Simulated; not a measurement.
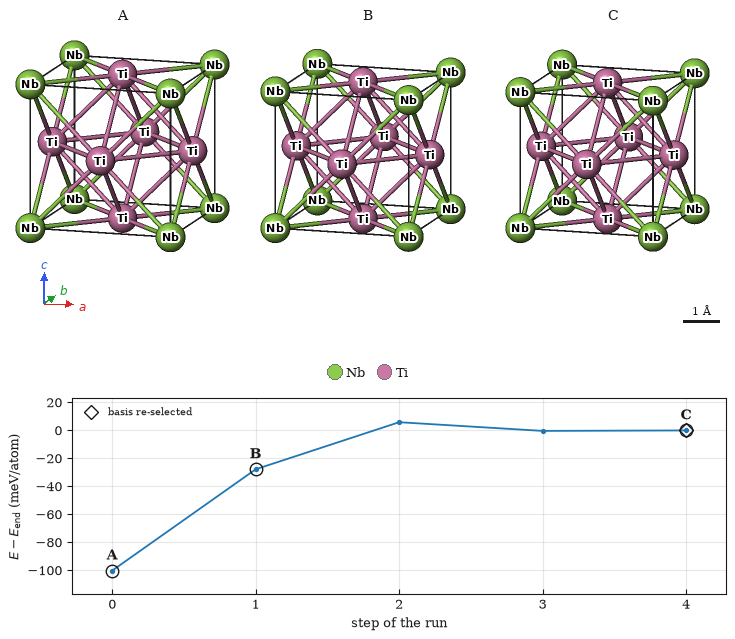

Frames of a relaxation of solid Ti3Nb (set up in Pm-3m), marked on the history of the run. A ball-and-stick model of the cell of the calculation, seen slightly off an axis.

The run lets cell and atoms move.

The calculation used Kohn-Sham DFT of a periodic cell, PBEsol, built-in PAW.

Input
```yaml
crystal:
  lattice:
    - [4.133433, 0.0, 0.0]
    - [0.0, 4.133433, 0.0]
    - [0.0, 0.0, 4.133433]
  atoms:
    - { symbol: Nb, position: [0.0, 0.0, 0.0] }
    - { symbol: Ti, position: [0.5, 0.5, 0.0] }
    - { symbol: Ti, position: [0.5, 0.0, 0.5] }
    - { symbol: Ti, position: [0.0, 0.5, 0.5] }
hamiltonian:
  xc: pbesol
  pseudopotentials: { kind: paw }
kpoints:
  mp_grid: { grid: [7, 7, 7] }
scf:
  occupations: { method: fermi_dirac, width: 0.05 }
output:
  forces: true
  stress: true
  eigenvalues: true
relax:
  f_tol: 0.01
  max_steps: 40
  cell: { stress_tol: 0.05, p_target: 20.0 }
```

Run as
```bash
dft run input.yaml --threads 2 --pin off --max-ram 5632MiB --backend cpu --events-out ev --progress --plain --runs-dir out
```

Q: Describe the path.

A: The atoms keep their places relative to the cell (all moves are under 0.005 Å). The drawn cell changes as follows: a = b = c 4.133 → 3.911 Å (−5.4 %); the volume changes by −15.3 %. Near-neighbour distances that change, for instance: Nb–Ti 2.923 → 2.766 Å, Ti–Ti 2.923 → 2.766 Å. The space group stays Pm-3m (No. 221). The energy rises by 100 meV per atom in 3 accepted moves (4 points after the start). With the target pressure of 20 GPa, the enthalpy E + pV changes by −236 meV per atom. All forces vanish by symmetry, so only the cell relaxes. The pressure goes from −5.03 to 20.01 GPa. At 1 point the geometry stayed and the basis and grid were re-selected for the new cell (energy shift of 0.3 meV per atom at most each time). Energy changes below include the shifts from bases selected anew. From step 0 to 1: volume −13.9 %, energy +72.4 meV per atom. From step 1 to 4: volume −1.6 %, energy +27.8 meV per atom.

| step | E − E(0), meV/atom | pressure, GPa | volume, Å³/atom | note |
| --- | --- | --- | --- | --- |
| 0 | 0.00 | -5.03 | 17.655 |  |
| 1 | 72.39 | 16.95 | 15.197 |  |
| 2 | 106.04 | 20.64 | 14.910 |  |
| 3 | 99.83 | 19.99 | 14.959 |  |
| 4 | 100.16 | 20.01 | 14.959 | same geometry, new basis |

Timing: the PBEsol cell relaxation behind this (4 atoms in its input) took 4 s (wall time) on 2 threads of Intel Xeon 6975P-C (Granite Rapids), with a peak memory of 0.41 GiB. The host was shared with other jobs. The program was a development build.
